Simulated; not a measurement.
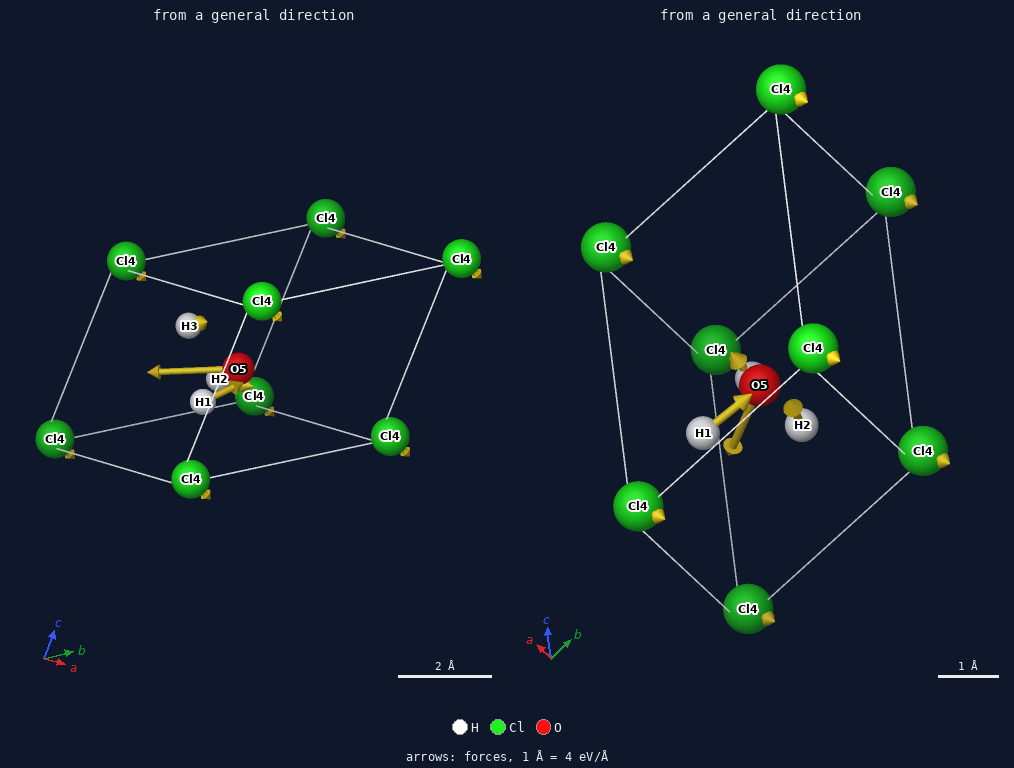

Shown here is a spheres-only view of the crystal, taken from two general directions. One simulation cell is framed, with atoms on its boundary repeated. The arrows are the computed forces on the atoms.

System: H₃ClO. The calculation used DFT PBE, scalar-relativistic, plane waves, PAW, with an energy cutoff of 420 eV, 6×6×6 k-points, Gaussian smearing of 0.02 eV, no spin polarisation.

Question: Has this structure been optimised to equilibrium?

Answer: No. The atoms still feel forces of up to about 6.8 eV/Å, far above a usual threshold of 0.01 to 0.03 eV/Å.

Question: Which atom carries the strongest force?

Answer: O5, about 6.8 eV/Å.

The structure was taken from a structure listed in the Materials Project. The cell was then strained or its atoms displaced on purpose. It went into a calculation with the program.

Time and hardware: the PBE single point behind this (5 atoms in its input) took 9.8 s of wall time on one thread (processor not recorded). The program was a development build.
